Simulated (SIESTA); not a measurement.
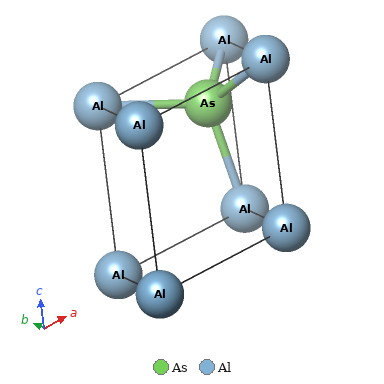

System: AlAs, space group F-43m (No. 216). The picture shows the cell.

Structure:
```
CELL_PARAMETERS angstrom
0.00051 2.88068 2.88068
2.88068 0.00051 2.88068
2.88068 2.88068 0.00051
ATOMIC_POSITIONS crystal
As 0.75001 0.75001 0.75001
Al 0.99999 0.99999 0.99999
```

Computed with SIESTA 5.4.2: DFT in numerical atomic orbitals with pseudopotentials, no spin polarisation; elastic constants in Voigt order on the axes of the given cell. Level: PBE.

- k mesh: 6×6×6
- occupations: Fermi–Dirac
- smearing width: 0.05 eV
- potentials: PseudoDojo 0.4 standard NC
- program settings: basis DZP, mesh cutoff 500 Ry

Predict the Young's modulus as a function of direction in the xy, xz and yz planes.

Over all directions E runs from 80 to 129 GPa, a ratio of 1.61. E is 80 GPa along x, y and z alike, and 129 GPa along the body diagonal x + y + z. The Hill averages are K = 69 GPa and G = 43 GPa; K/G = 1.58.

Stiffness matrix C (GPa), Voigt order:
```csv
,xx,yy,zz,yz,xz,xy
xx,109.6,48.1,48.1,0.0,0.0,0.0
yy,48.1,109.6,48.1,0.0,0.0,0.0
zz,48.1,48.1,109.6,0.0,0.0,0.0
yz,0.0,0.0,0.0,54.6,0.0,0.0
xz,0.0,0.0,0.0,0.0,54.6,0.0
xy,0.0,0.0,0.0,0.0,0.0,54.6
```

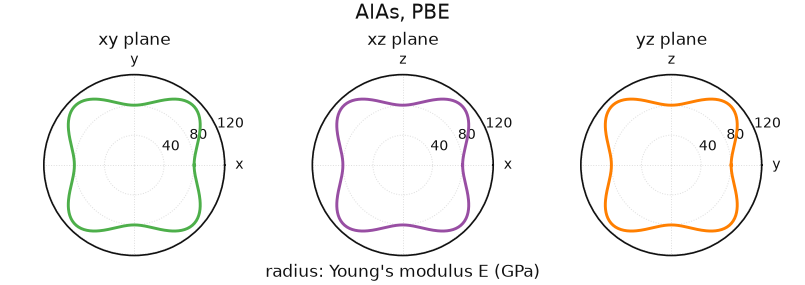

Wall times with 2 atoms in the input: PBE relaxation (11 runs), 36 to 91 s each; PBE elastic-constant run, 13 min. They ran on one thread of Arm Neoverse V1. Each time covers all that its run computed. The hosts were shared with other jobs, which can slow a run.
